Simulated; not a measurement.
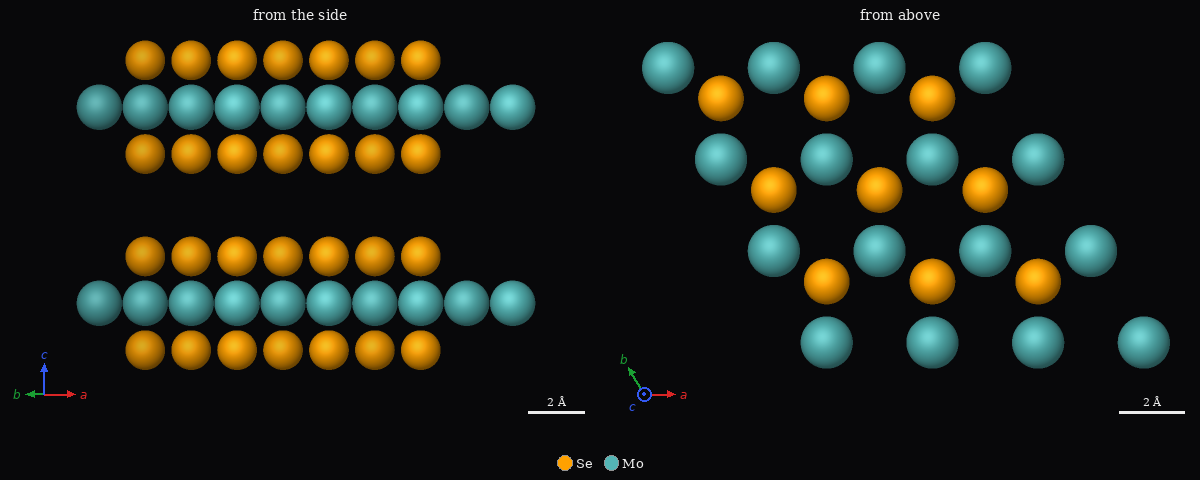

A spheres-only picture of a periodic slab, seen from the side and from above. The surface normal points up in side views; the vacuum is left out. 3×3 cells are drawn in the plane, with atoms at the edges repeated.

The cell holds 2 Mo, 4 Se.

Question: Name the terminations.

Answer: The top face ends in Se, the bottom face in Se. The two faces are alike.

Question: What is the slab's thickness, atom centre to atom centre?

Answer: About 10 Å from the lowest to the highest atom.

Question: What layers make up the slab, from top to bottom?

Answer: Six planes: Se / Mo / Se / Se / Mo / Se.

Its origin is a structure based on an entry of the Crystallography Open Database, from which a slab or single sheet was cut. The atoms were relaxed in a fixed cell with DFT PBE+D3(BJ), scalar-relativistic, plane waves, PAW.

Timing: the PBE+D3(BJ) relaxation behind this (6 atoms in its input) took 61 s of wall time on 4 threads of Intel Xeon Platinum 8488C (Sapphire Rapids), with a peak memory of 1.3 GiB. The host was shared, and the program was a development build.
